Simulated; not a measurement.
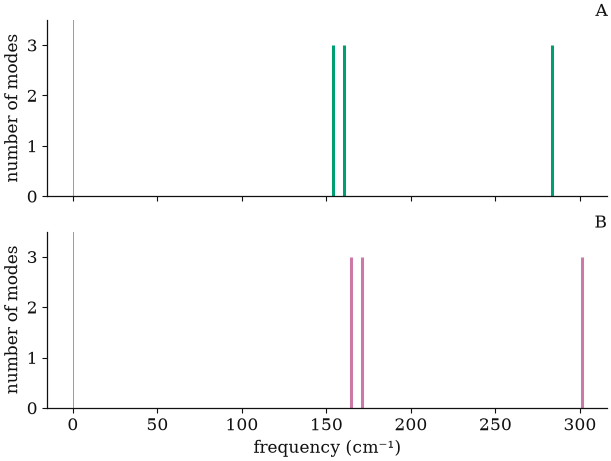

The figure compares two calculations of the zone-centre optical phonon frequencies (the three acoustic modes are left out). The first is for TiZn₃, space group Pm-3m (No. 221).

Cell as given: a = 3.738 Å, b = 3.738 Å, c = 3.738 Å, α = 90.00°, β = 90.00°, γ = 90.00°; 4 atoms.

Calculation: harmonic phonon frequencies at the zone centre with atoms at rest in the given cell, without the long-range term of polar modes, the three translations left out, imaginary frequencies are negative; plane waves with PAW datasets, Γ-centred k mesh. Level: LDA, no spin polarisation.

```tsv
setting	value
wave cutoff	420 eV
k mesh	12×12×12
occupations	Fermi–Dirac
smearing width	0.15 eV
pressure	8 GPa
phonon method	linear response
```

In the second, the cell is expanded by 3.6 % in volume, to 13.53 Å³/atom.

Which of A and B is the second calculation, and what did the change do?

A. The highest mode falls from 301.2 to 283.4 cm⁻¹ (−5.9 %) and the lowest optical mode falls from 164.8 to 153.9 cm⁻¹ (−6.6 %). The shift of the highest mode amounts to a Grüneisen parameter of 1.71.

For both, limits of the calculation: metal sensitive to the k mesh.

Of two timed runs behind this (LDA phonon), the shorter took 3.9 min of wall time and the longer 4.7 min, on one thread of Arm Neoverse V1. Launch command: `dft run input.yaml --threads 1 --pin off --max-ram 3072MiB --backend cpu --events-out ev --progress --plain --runs-dir out`. The hosts were shared, so the times are rough. The program was a development build.
